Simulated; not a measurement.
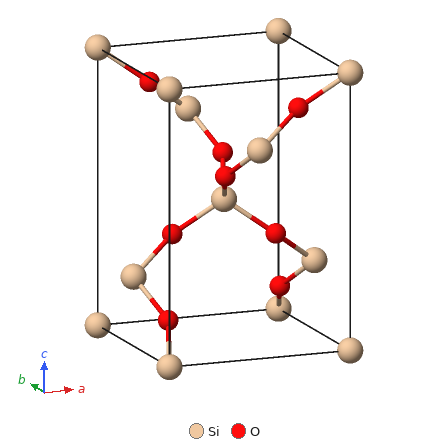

System: SiO₂, space group I-42d (No. 122). The picture shows the conventional cell.

The given structure:
```
CELL_PARAMETERS angstrom
-2.51375 2.51375 3.68946
2.51375 -2.51375 3.68946
2.51375 2.51375 -3.68946
ATOMIC_POSITIONS crystal
Si 0.00000 0.00000 0.00000
Si 0.75000 0.25000 0.50000
O 0.96689 0.62500 0.84189
O 0.37500 0.21689 0.34189
O 0.78311 0.12500 0.15811
O 0.87500 0.03311 0.65811
```

Method: third-order Birch-Murnaghan fit to density functional energies at scaled volumes of the given relaxed cell, shape and atoms relaxed at each volume (as far as symmetry leaves them free); energies count from the fitted minimum; plane waves with PAW datasets, Γ-centred k mesh. Level: PBE, no spin polarisation.

```tsv
setting	value
wave cutoff	420 eV
k mesh	6×6×6
occupations	Gaussian
smearing width	0.02 eV
```

Describe the result: the energy above the minimum, pressure and gap on the k mesh against volume. The volume takes the values 13.677, 14.143, 14.610, 15.076, 15.542, 16.009, 16.475, 17.096 Å³/atom.

A third-order Birch–Murnaghan fit gives V0 = 15.55 Å³/atom, B0 = 24.3 GPa. The energy above the minimum is 19.4 meV/atom at volume 13.677 Å³/atom and 10.5 meV/atom at 17.096 Å³/atom; the lowest computed point is at volume 15.542 Å³/atom (0.0 meV/atom), and no other minimum shows. The pressure falls from 3.59 GPa at volume 13.677 Å³/atom to −2.15 GPa at 17.096 Å³/atom, and changes sign near 15.54 Å³/atom. The gap on the k mesh stays open and runs from 6.164 eV at volume 13.677 Å³/atom to 5.399 eV at 17.096 Å³/atom.

| volume (Å³/atom) | energy above the minimum (meV/atom) | pressure (GPa) | gap on the k mesh (eV) |
| --- | --- | --- | --- |
| 13.677 | 19.4 | 3.59 | 6.164 |
| 14.143 | 10.6 | 2.57 | 6.051 |
| 14.610 | 4.6 | 1.64 | 5.943 |
| 15.076 | 1.2 | 0.82 | 5.838 |
| 15.542 | 0.0 | 0.00 | 5.733 |
| 16.009 | 1.0 | −0.68 | 5.632 |
| 16.475 | 3.9 | −1.31 | 5.533 |
| 17.096 | 10.5 | −2.15 | 5.399 |

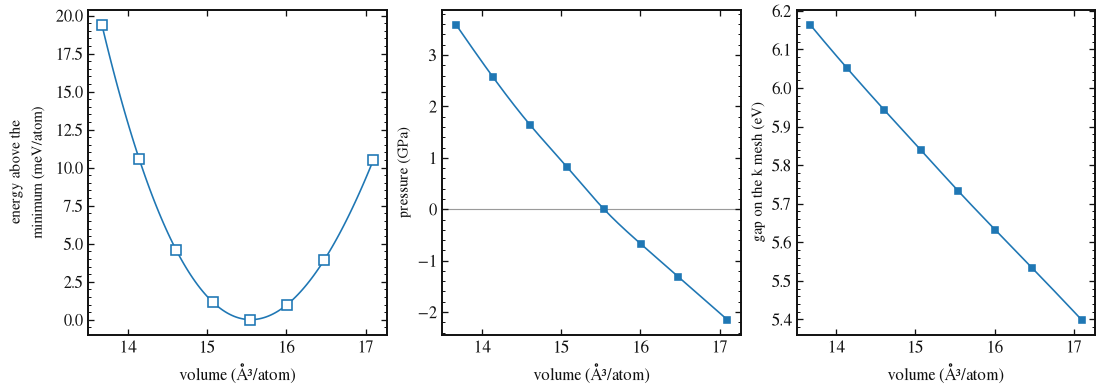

Wall time of the runs with 6 atoms in the input, where recorded: PBE cell relaxation, 33 s; PBE fixed-volume relaxation (7 runs), 67 to 76 s each. They ran on one thread of AMD EPYC (Zen 3). Launch command: `dft run input.yaml --threads 1 --pin off --max-ram 2560MiB --backend cpu --events-out ev --progress --plain --runs-dir out`. This isn't a like-for-like benchmark. The hosts were shared with other jobs. The program was a development build.
